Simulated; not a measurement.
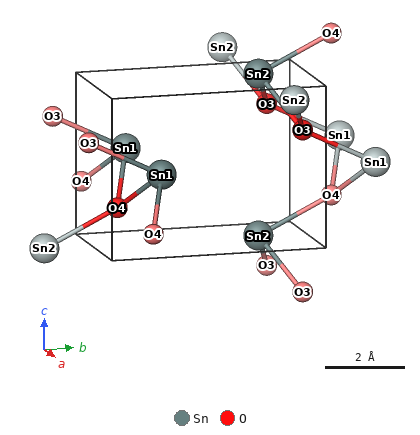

Figure 1. The structure (ball-and-stick view of the cell of the calculation, seen slightly off an axis; neighbours outside the cell are drawn fainter; atoms are numbered from 1 in the order of the input). Near neighbours in the crystal (not all of them lie inside the picture): Sn has 3 O at 2.15 to 2.16 Å; O has 3 Sn at 2.15 to 2.16 Å.

**Two runs on SnO**

System: SnO (4 atoms in the cell, total charge −0.5).
Method of the first run: DFT PBE, scalar-relativistic, plane waves, PAW, no spin polarisation.

The structure derives from a Materials Project entry. Text and figures count atoms from 1; the logs count them from 0 in places.

### Input, the first run
```yaml
crystal:
  lattice:
    - [3.355005, 0.0, 0.0]
    - [0.0, 5.674104, 0.0]
    - [0.0, 0.0, 4.22197]
  atoms:
    - { symbol: Sn, position: [0.0, 0.231909, 0.513144] }
    - { symbol: Sn, position: [0.5, 0.768091, 0.013144] }
    - { symbol: O, position: [0.0, 0.89125, 0.736857] }
    - { symbol: O, position: [0.5, 0.10875, 0.236857] }
total_charge: -0.5
basis:
  ecutwfc: 420
  fft_grid_basis: typed
kpoints:
  mp_grid: { grid: [8, 6, 8] }
hamiltonian:
  xc: pbe
scf:
  occupations: { method: gaussian, width: 0.05 }
output:
  forces: true
  stress: true
  eigenvalues: true
  bader: true
  write_density: true
  volumetric_format: npy
```

Command:
```bash
dft run input.yaml --threads 1 --pin off --max-ram 2560MiB --backend cpu --events-out ev --progress --plain --runs-dir out
```

Hardware: 1 thread of Intel Xeon (Granite Rapids), 64 GiB of memory available, shared host.

### Output, shortened to warnings, some set-up lines, iterations and results (the first run)
```
Basis set: ecut = 420 eV, 1551 PW (Γ), exchange–correlation on 48×80×60 points (8 copies of the dense FFT grid, shifted against one another)
Symmetry: 4 space group operations
k-points: 100 of 384 (time reversal used)
Initial density: superposition of atomic densities (neutral atoms scaled as one to the charged cell's electrons: chi_scale 0, normalization atom), corrected by the library's trained network
[...]
SCF iter   1: F=—  HF=-13179.057287 eV  |F-HF|=—  |Δ(HF+E_count)|=         —  Δρ=3.68e-2  dr2=1.54e0  ethr=1.77e-3  ⟨swp⟩=6.3  Hψ=11536  notcnv=0
SCF iter   2: F=—  HF=-13178.717701 eV  |F-HF|=—  |Δ(HF+E_count)|=   3.40e-1  Δρ=1.53e-2  dr2=4.61e-1  ethr=1.77e-3  ⟨swp⟩=3.0  Hψ=5729  notcnv=0  defer=58
SCF iter   3: F=—  HF=-13178.591290 eV  |F-HF|=—  |Δ(HF+E_count)|=   1.26e-1  Δρ=4.73e-3  dr2=8.01e-2  ethr=1.14e-3  ⟨swp⟩=3.0  Hψ=4892  notcnv=0  defer=58
SCF iter   4: F=—  HF=-13178.568587 eV  |F-HF|=—  |Δ(HF+E_count)|=   2.27e-2  Δρ=1.66e-3  dr2=6.33e-3  ethr=1.98e-4  ⟨swp⟩=3.1  Hψ=4603  notcnv=0  defer=58
SCF iter   5: F=—  HF=-13178.568574 eV  |F-HF|=—  |Δ(HF+E_count)|=   1.28e-5  Δρ=6.87e-4  dr2=5.25e-4  ethr=1.56e-5  ⟨swp⟩=2.3  Hψ=3436  notcnv=0  defer=58
SCF iter   6: F=—  HF=-13178.568641 eV  |F-HF|=—  |Δ(HF+E_count)|=   6.65e-5  Δρ=2.20e-4  dr2=7.18e-5  ethr=1.30e-6  ⟨swp⟩=2.9  Hψ=4406  notcnv=0  defer=58
SCF iter   7: F=—  HF=-13178.568628 eV  |F-HF|=—  |Δ(HF+E_count)|=   1.29e-5  Δρ=5.89e-5  dr2=3.50e-6  ethr=1.77e-7  ⟨swp⟩=2.1  Hψ=3416  notcnv=0  defer=58
SCF iter   8: F=—  HF=-13178.568631 eV  |F-HF|=—  |Δ(HF+E_count)|=   3.05e-6  Δρ=1.53e-5  dr2=2.52e-7  ethr=8.65e-9  ⟨swp⟩=2.0  Hψ=3278  notcnv=0  defer=58
SCF iter   9: F=-13178.568631 eV  HF=-13178.568631 eV  |F-HF|=1.06e-8  |Δ(HF+E_count)|=   2.46e-7  Δρ=4.01e-6  dr2=1.80e-8  ethr=2.47e-10  ⟨swp⟩=9.4  Hψ=11930  notcnv=0
SCF 1 converged in 9 iterations: F = -13178.568631 eV  dr2 = 1.80e-8
SCF converged after 9 iterations
Free energy (F): -13178.568631 eV
Harris-Foulkes:  -13178.568631 eV  (|F-HF|=1.06e-8)
Internal energy: -13178.566259 eV  (E = F + TS)
E sigma→0 (E₀):  -13178.567445 eV
Entropy (-TS):   -0.002372 eV (-0.593 meV/atom)
Fermi energy:    9.282061 eV
--- Per-component energies (eV) ---
  E_band       = -252.284936
  E_kinetic    = 727.450682
  E_local      = -3017.562579  (includes V_loc(G=0)·N_el)
  E_nonlocal   = 32.423841
  E_hartree    = 1585.659586
  E_xc         = -916.484161
  E_vxc        = -385.037151  (∫ρ·V_xc dr)
  E_paw        = -8588.426279  (= ΣΔE_a)
  E_vpaw       = -780.883523  (= ΣTr[D̂ρ^β])
  E_aug_tail   = 0.004825  (compensation charges beyond the density's cutoff)
  E_ewald      = -3001.632174
  E_smearing   = -0.002372  (= −TS)
  E_closure    = -0.000000  (closes the sum)
  E_deformation_potential = -6.715725  (in the stress; not in F)
  Σ components = -13178.568631   (vs F -13178.568631, Δ=0.00e0)
--- Forces (eV/Å), atoms counted from 1 ---
  atom   1  Sn    -0.00000000     0.50580727     0.28578289
  atom   2  Sn     0.00000000    -0.50580727     0.28578289
  atom   3  O      0.00000000     0.21000184    -0.28581229
  atom   4  O     -0.00000000    -0.21000184    -0.28581229
  max |Σ_I F_I| component: 5.88e-5 eV/Å
--- Stress (GPa, compression-positive) ---
       -0.349883       0.000000       0.000000
        0.000000       0.523298       0.000000
        0.000000       0.000000       1.436245
  P = ⅓ Tr σ = 0.5366 GPa (5.366 kbar)
--- Bader charges: 4 sites ---
  site symbol  charge [e]  shift [e]
     0     Sn      1.0444     0.0039
     1     Sn      1.0444     0.0039
     2      O     -1.2944     0.0039
     3      O     -1.2944     0.0039
  estimated error of the sums over rays = 3.6e-4 e
```

For the second run the input was changed thus:
```diff
-total_charge: -0.5
+  elf: true
```

Predict how the results change.

The total energies belong to different systems, so their difference says nothing on which is more stable or more accurate. A gap of 1.41 eV opens on the mesh, where the first run has none. The pressure goes from 0.54 to 0.32 GPa. The largest force goes from 0.581 to 0.116 eV/Å. A charged cell is computed with a uniform neutralising background, so its energy and pressure depend on the cell and aren't those of a real crystal. The SCF takes 6 iterations against 9.

### Output, shortened to warnings, some set-up lines, iterations and results (the second run)
```
Basis set: ecut = 420 eV, 1551 PW (Γ), exchange–correlation on 48×80×60 points (8 copies of the dense FFT grid, shifted against one another)
Symmetry: 4 space group operations
k-points: 100 of 384 (time reversal used)
Initial density: superposition of atomic densities (neutral atoms: chi_scale 0, normalization atom), corrected by the library's trained network
[...]
SCF iter   1: F=—  HF=-13183.128566 eV  |F-HF|=—  |Δ(HF+E_count)|=         —  Δρ=2.08e-3  dr2=4.93e-3  ethr=1.77e-3  ⟨swp⟩=6.2  Hψ=11345  notcnv=0
SCF iter   2: F=—  HF=-13183.128526 eV  |F-HF|=—  |Δ(HF+E_count)|=   4.07e-5  Δρ=9.66e-4  dr2=8.12e-4  ethr=1.23e-5  ⟨swp⟩=2.6  Hψ=5045  notcnv=0
SCF iter   3: F=—  HF=-13183.128739 eV  |F-HF|=—  |Δ(HF+E_count)|=   2.13e-4  Δρ=2.55e-4  dr2=7.32e-5  ethr=2.03e-6  ⟨swp⟩=2.1  Hψ=3269  notcnv=0
SCF iter   4: F=—  HF=-13183.128734 eV  |F-HF|=—  |Δ(HF+E_count)|=   5.19e-6  Δρ=6.56e-5  dr2=3.63e-6  ethr=1.83e-7  ⟨swp⟩=2.1  Hψ=3344  notcnv=0
SCF iter   5: F=—  HF=-13183.128737 eV  |F-HF|=—  |Δ(HF+E_count)|=   3.29e-6  Δρ=1.58e-5  dr2=2.19e-7  ethr=9.07e-9  ⟨swp⟩=2.5  Hψ=3982  notcnv=0
SCF iter   6: F=-13183.128737 eV  HF=-13183.128737 eV  |F-HF|=1.39e-8  |Δ(HF+E_count)|=   1.53e-7  Δρ=5.15e-6  dr2=1.91e-8  ethr=2.50e-10  ⟨swp⟩=6.5  Hψ=10895  notcnv=0
SCF 1 converged in 6 iterations: F = -13183.128737 eV  dr2 = 1.91e-8
SCF converged after 6 iterations
Free energy (F): -13183.128737 eV
Harris-Foulkes:  -13183.128737 eV  (|F-HF|=1.39e-8)
Internal energy: -13183.128737 eV  (E = F + TS)
E sigma→0 (E₀):  -13183.128737 eV
Fermi energy:    8.003197 eV
--- Per-component energies (eV) ---
  E_band       = -254.539418
  E_kinetic    = 720.807976
  E_local      = -3020.797286  (includes V_loc(G=0)·N_el)
  E_nonlocal   = 31.773671
  E_hartree    = 1586.490129
  E_xc         = -911.990954
  E_vxc        = -379.111114  (∫ρ·V_xc dr)
  E_paw        = -8587.784920  (= ΣΔE_a)
  E_vpaw       = -780.196990  (= ΣTr[D̂ρ^β])
  E_aug_tail   = 0.004822  (compensation charges beyond the density's cutoff)
  E_ewald      = -3001.632174
  E_smearing   = -0.000000  (= −TS)
  E_closure    = 0.000000  (closes the sum)
  Σ components = -13183.128737   (vs F -13183.128737, Δ=0.00e0)
--- Forces (eV/Å), atoms counted from 1 ---
  atom   1  Sn     0.00000000    -0.11280419    -0.02774962
  atom   2  Sn     0.00000000     0.11280419    -0.02774962
  atom   3  O      0.00000000     0.05809233     0.02778161
  atom   4  O      0.00000000    -0.05809233     0.02778161
  max |Σ_I F_I| component: 6.40e-5 eV/Å
--- Stress (GPa, compression-positive) ---
        0.146238       0.000000       0.000000
        0.000000       0.442108       0.000000
        0.000000       0.000000       0.382986
  P = ⅓ Tr σ = 0.3238 GPa (3.238 kbar)
--- Bader charges: 4 sites ---
  site symbol  charge [e]  shift [e]
     0     Sn      1.2546     0.0039
     1     Sn      1.2546     0.0039
     2      O     -1.2546     0.0039
     3      O     -1.2546     0.0039
  estimated error of the sums over rays = 3.8e-4 e
```

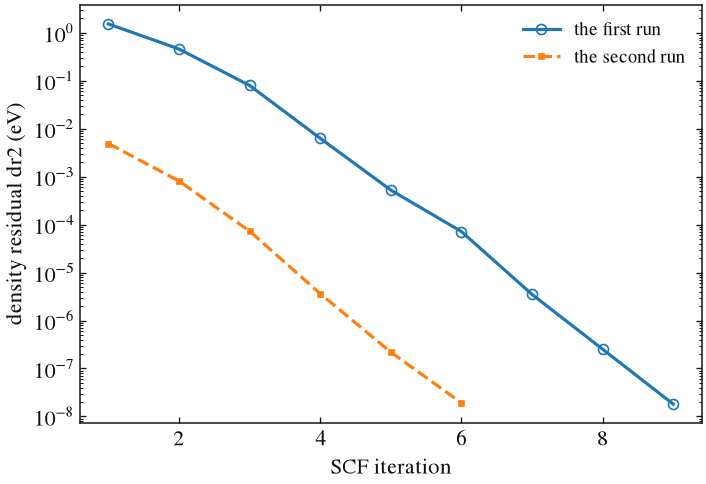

Figure 2. Convergence of the two runs: density residual dr2 against the SCF iteration. The first run takes 9 iterations in all, and the second run takes 6.

### The two runs side by side

```csv
quantity,the first run,the second run
outcome,converged,converged
free energy per atom (eV),−3294.6422,−3295.7822
"energy per atom, smearing taken to zero (eV)",−3294.6419,−3295.7822
gap on the mesh (eV),0.00,1.41
pressure (GPa),0.54,0.32
largest force (eV/Å),0.581,0.116
SCF iterations,9,6
irreducible k-points,100,100
plane waves at Γ,1551,1551
wall time (shared host),38 s,35 s
```
